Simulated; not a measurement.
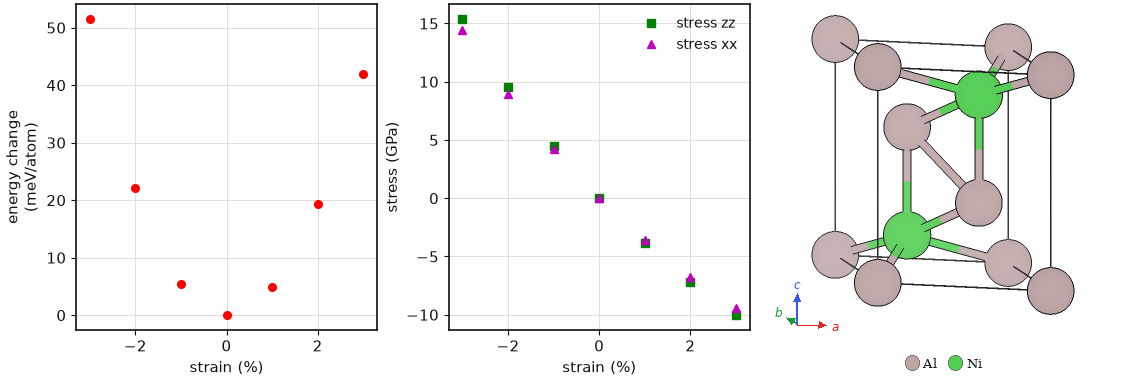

Method: energy, stress and cell of a relaxed crystal along a series of strains, atoms and what the cell freedom names relaxed within the symmetry; stress is positive in compression; plane waves with PAW datasets, Γ-centred k mesh; energies extrapolated to zero smearing. Level: PBE, no spin polarisation.

wave cutoff 420 eV; k mesh 12×12×8; occupations Gaussian; smearing width 0.1 eV; strain kind isotropic; cell freedom cell held, all vectors scaled.

Cell as given: a = 4.043 Å, b = 4.043 Å, c = 4.905 Å, α = 90.00°, β = 90.00°, γ = 120.00°; 5 atoms.

Figure. Energy change, stress zz and stress xx against strain for Al₃Ni₂, space group P-3m1 (No. 164). The cell is drawn beside the plot.

The stress yy equals the stress xx.

The energy rises on both sides of the starting structure, which is therefore the lowest of these points. The energy change is 51.52 meV/atom at strain −3 % and 42.00 meV/atom at 3 %; the lowest computed point is at strain 0 % (0.00 meV/atom), and no other minimum shows. The stress zz falls from 15.39 GPa at strain −3 % to −10.04 GPa at 3 %, and changes sign near 0 %. The stress xx falls from 14.44 GPa at strain −3 % to −9.45 GPa at 3 %, and changes sign near 0 %. The solid is metallic at every point.

Limits of the calculation: no spin polarisation, a magnetic state may lie lower.

Input of one of the runs behind the figure:
```
crystal:
  lattice:
    - [4.0427420992, 0.0, 0.0]
    - [-2.0213710496, 3.5011173589, 0.0]
    - [0.0, 0.0, 4.9053659176]
  atoms:
    - { symbol: Al, position: [0.0, 0.0, 0.0] }
    - { symbol: Al, position: [0.3333333333, 0.6666666667, 0.6476161036] }
    - { symbol: Al, position: [0.6666666667, 0.3333333333, 0.3523838964] }
    - { symbol: Ni, position: [0.3333333333, 0.6666666667, 0.1465844916] }
    - { symbol: Ni, position: [0.6666666667, 0.3333333333, 0.8534155084] }
basis:
  ecutwfc: 420
kpoints:
  mp_grid: { grid: [12, 12, 8] }
hamiltonian:
  xc: pbe
scf:
  occupations: { method: gaussian, width: 0.1 }
output:
  forces: true
  stress: true
  eigenvalues: true
```

Command:
```bash
dft run input.yaml --threads 1 --pin off --max-ram 2560MiB --backend cpu --events-out ev --progress --plain --runs-dir out
```

Wall times with 5 atoms in the input: PBE single point, 6.4 s; PBE relaxation (6 runs), 18 to 26 s each. They ran on one thread of Intel Xeon 6975P-C (Granite Rapids). This isn't a like-for-like benchmark. The hosts were shared with other jobs. The program was a development build.
